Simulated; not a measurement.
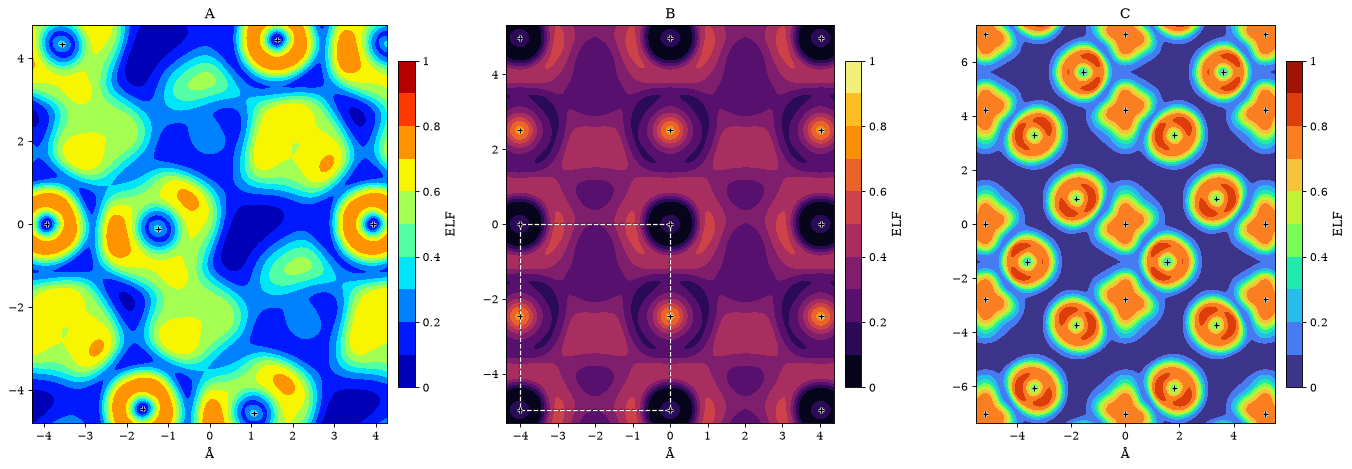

The electron localisation function of 3 systems, each on a plane through atoms (crosses mark nuclei in the plane).

Method: DFT PBE, scalar-relativistic, plane waves, PAW.

System 1: NbAs₂, the (110) plane of the conventional cell. Space group C2/m.

```
Nb As
1.0
     9.43481    0.00000    0.00068
     0.00000    3.41071    0.00000
    -3.86361    0.00000    6.85425
Nb As
4 8
Direct
  0.34319 0.00000 0.30418
  0.84319 0.50000 0.30418
  0.15681 0.50000 0.69582
  0.65681 0.00000 0.69582
  0.14148 0.50000 0.02851
  0.64148 0.00000 0.02851
  0.35852 0.00000 0.97149
  0.85852 0.50000 0.97149
  0.09486 0.00000 0.39321
  0.59486 0.50000 0.39321
  0.40514 0.50000 0.60679
  0.90514 0.00000 0.60679
```

System 2: AlNi₂, the (100) plane of the conventional cell. Space group P-3m1; a structure from a database of computed crystals, not necessarily the ambient phase; computed without spin polarisation.

```xyz
6
Lattice="4.0243 0.0000 0.0000 -2.0121 3.4851 0.0000 0.0000 0.0000 4.9708" Properties=species:S:1:pos:R:3 pbc="T T T"
Al    0.0000    2.3234    0.9602
Al    2.0121    1.1617    4.0107
Ni    0.0000    2.3234    3.4252
Ni    2.0121    1.1617    1.5456
Ni    0.0000    0.0000    2.4854
Ni    0.0000    0.0000    0.0000
```

System 3: Rh₂O₃, the (010) plane of the conventional cell. Space group R-3c; a structure from a database of computed crystals, not necessarily the ambient phase; started from the database_167 prototype, which need not be the ambient phase; computed without spin polarisation.

```yaml
crystal:
  lattice:
    - [5.17561, 0.00000, 0.00000]
    - [-2.58781, 4.48221, 0.00000]
    - [0.00000, 0.00000, 14.02220]
  atoms:
    - { symbol: Rh, position: [0.66667, 0.33333, 0.18255] }
    - { symbol: Rh, position: [0.33333, 0.66667, 0.51588] }
    - { symbol: Rh, position: [0.00000, 0.00000, 0.84921] }
    - { symbol: Rh, position: [0.33333, 0.66667, 0.31745] }
    - { symbol: Rh, position: [0.00000, 0.00000, 0.65079] }
    - { symbol: Rh, position: [0.66667, 0.33333, 0.98412] }
    - { symbol: Rh, position: [0.00000, 0.00000, 0.15079] }
    - { symbol: Rh, position: [0.66667, 0.33333, 0.48412] }
    - { symbol: Rh, position: [0.33333, 0.66667, 0.81745] }
    - { symbol: Rh, position: [0.33333, 0.66667, 0.01588] }
    - { symbol: Rh, position: [0.00000, 0.00000, 0.34921] }
    - { symbol: Rh, position: [0.66667, 0.33333, 0.68255] }
    - { symbol: O, position: [0.96635, 0.33333, 0.08333] }
    - { symbol: O, position: [0.63301, 0.66667, 0.41667] }
    - { symbol: O, position: [0.29968, 0.00000, 0.75000] }
    - { symbol: O, position: [0.66667, 0.63301, 0.08333] }
    - { symbol: O, position: [0.33333, 0.96635, 0.41667] }
    - { symbol: O, position: [0.00000, 0.29968, 0.75000] }
    - { symbol: O, position: [0.36699, 0.03365, 0.08333] }
    - { symbol: O, position: [0.03365, 0.36699, 0.41667] }
    - { symbol: O, position: [0.70032, 0.70032, 0.75000] }
    - { symbol: O, position: [0.70032, 0.00000, 0.25000] }
    - { symbol: O, position: [0.36699, 0.33333, 0.58333] }
    - { symbol: O, position: [0.03365, 0.66667, 0.91667] }
    - { symbol: O, position: [0.00000, 0.70032, 0.25000] }
    - { symbol: O, position: [0.66667, 0.03365, 0.58333] }
    - { symbol: O, position: [0.33333, 0.36699, 0.91667] }
    - { symbol: O, position: [0.29968, 0.29968, 0.25000] }
    - { symbol: O, position: [0.96635, 0.63301, 0.58333] }
    - { symbol: O, position: [0.63301, 0.96635, 0.91667] }
```

Q: Match each panel to its system.

A: Panel A is system 1, NbAs₂: the plane holds Nb and As. Nb–As (2.69 Å): the ELF is about 0.55 at the midpoint. Panel B is system 2, AlNi₂: the plane holds Al and Ni. Al–Ni (2.47 Å): the ELF is about 0.35 at the midpoint. Panel C is system 3, Rh₂O₃: the plane holds Rh and O. Rh–O (2.05 Å): the ELF peaks at about 0.85 in the valence shell of O, 0.6 Å from its nucleus, and is about 0.15 at the midpoint.

Wall times: PBE single point (6 atoms), 2.4 min on one thread; PBE cell relaxation (2 runs, 6 to 10 atoms), 90 s to 8 min each on 1 to 2 threads. They ran on AMD EPYC 7R43 (Zen 3) or Intel Xeon 6975P-C (Granite Rapids). Launch command of the longest: `dft run input.yaml --threads 1 --pin off --max-ram 2560MiB --backend cpu --events-out ev --progress --plain --runs-dir out`. The times give a sense of scale, and aren't a controlled comparison. The hosts were shared with other jobs. The program was a development build.
